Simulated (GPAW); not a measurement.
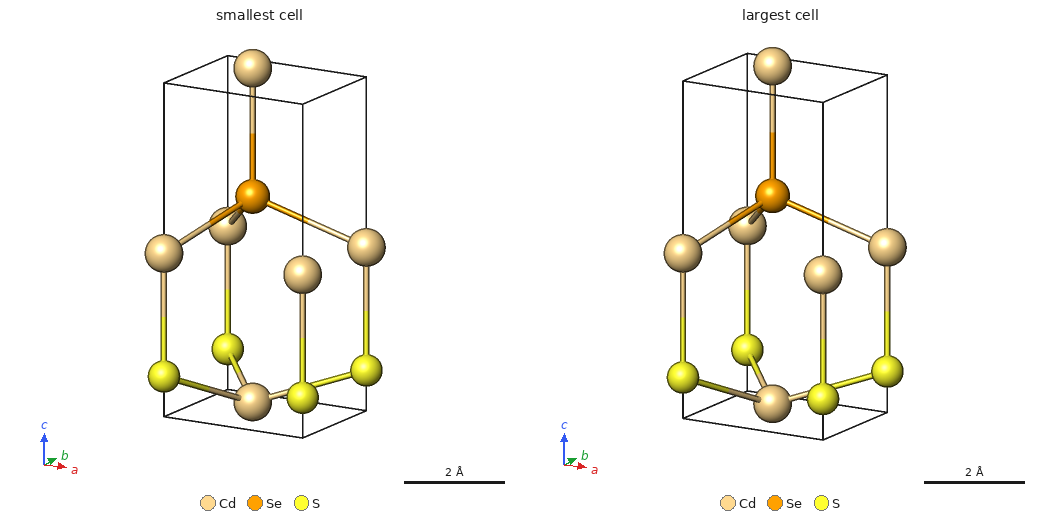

Cd₂SeS, space group P3m1 (No. 156), relaxed (cell and atoms, zero pressure) with five choices of dispersion term on top of PBEsol; the smallest and the largest of the relaxed conventional cells are drawn to one scale (sticks follow a distance rule). The start was a structure listed in the Materials Project. It needn't be the stable form of this composition.

Alike in all runs: GPAW 26.7.0; functional PBEsol; potentials PAW data sets generated in the run's folder for this functional; cutoff 600 eV; k mesh 5 × 5 × 3 on the run's cell of 4 atoms; occupations fermi-dirac, width 0.05 eV; no spin polarisation; no spin-orbit coupling.

| level | volume (Å³/atom) | a (Å) | c (Å) | gap (eV) |
| --- | --- | --- | --- | --- |
| none | ? | ? | ? | ? |
| D3(BJ)-ATM | 25.58 | 4.169 | 6.800 | 0.72 |
| D3(BJ) | 25.50 | 4.164 | 6.793 | 0.72 |
| D3 | 25.50 | 4.167 | 6.784 | 0.73 |
| D4 | 25.78 | 4.179 | 6.816 | 0.71 |

**What does none give?**

Volume 26.29 Å³/atom; a 4.207 Å; c 6.860 Å; gap 0.67 eV. That is the largest volume of all.

**Order the levels by the relaxed volume, smallest first.**

D3 and D3(BJ) (25.50 Å³/atom), D3(BJ)-ATM (25.58 Å³/atom), D4 (25.78 Å³/atom), none (26.29 Å³/atom). Rows within a few tenths of a per cent can't be told apart.

Gaps are the least found on the k-mesh, which misses some points of high symmetry; where the band edges lie there, the true gap is smaller, at times by an eV.

Caveat: later steps reuse the first step's grids; semilocal functionals give gaps below the measured ones.

Run times: 5 timed runs behind this (inputs of 4 atoms) needed 57 to 95 s of wall time each (median 69 s), on one thread of AMD EPYC 9R45 (Zen 5). For example: PBEsol cell relaxation, 57 s; PBEsol+D3(BJ) cell relaxation, 69 s; PBEsol+D3 cell relaxation, 81 s; PBEsol+D4 cell relaxation, 95 s. The times give a sense of scale, and aren't a controlled comparison. The hosts were shared with other jobs, which can slow a run.
